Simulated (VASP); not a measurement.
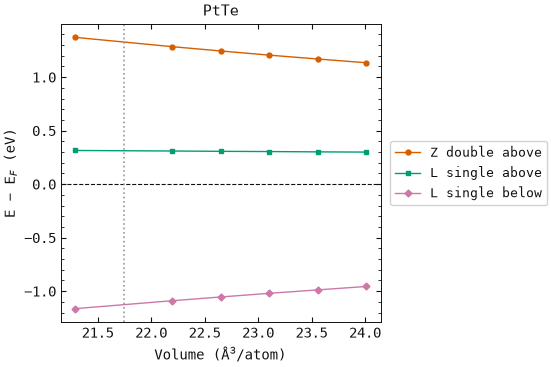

Levels at named k points against volume, from the Fermi level of each run. Each is named by its point, its degeneracy (spin aside) and its side of the Fermi level at the middle volume, where it is the nearest level on that side. One run is left out (dotted line).

System: PtTe, space group R-3m, 4 atoms in the primitive cell. The cell is scaled at fixed shape and fractional positions; at the middle volume, a = 3.963 Å, c = 19.983 Å (hexagonal axes). Computed with VASP 6.6.1: PBE, VASP PAW PBE potentials, release 64 (Pt, Te), no spin polarisation, no spin-orbit coupling, 8×8×8 k mesh, 520 eV cutoff, Fermi-Dirac smearing of 0.05 eV.

| volume | Z double above (eV) | L single above (eV) | L single below (eV) |
| --- | --- | --- | --- |
| 21.29 Å³/atom | 1.37 | 0.32 | −1.16 |
| 22.20 Å³/atom | 1.28 | 0.31 | −1.09 |
| 22.65 Å³/atom | 1.25 | 0.31 | −1.05 |
| 23.10 Å³/atom | 1.21 | 0.30 | −1.02 |
| 23.56 Å³/atom | 1.17 | 0.30 | −0.99 |
| 24.01 Å³/atom | 1.14 | 0.30 | −0.96 |

Estimate the levels at 21.75 Å³/atom.

Answer. Fits against the logarithm of the volume give +1.33 eV for Z double above, +0.31 eV for L single above and −1.13 eV for L single below. The run gives +1.33, +0.31 and −1.12 eV; the largest miss is under 0.01 eV.

Does any of these levels cross the Fermi level?

Answer. No: each stays on its side over the whole range; the nearest approach is 0.30 eV.

Spin-orbit coupling is left out, which matters for Pt and Te. The Fermi level is that of this mesh and smearing. The pressure runs from 15 to −2 GPa along the series.

Wall-clock times with 4 atoms in the input: PBE single point, 4.8 min; PBE equation of state (6 runs), 4.4 to 6.5 min each. They ran on one MPI rank of Intel Xeon 6975P-C (Granite Rapids). Launch command: `mpirun -np 1 vasp_std > vasp.out`. The times give a sense of scale, and aren't a controlled comparison. The hosts were shared with other jobs, which can slow a run.
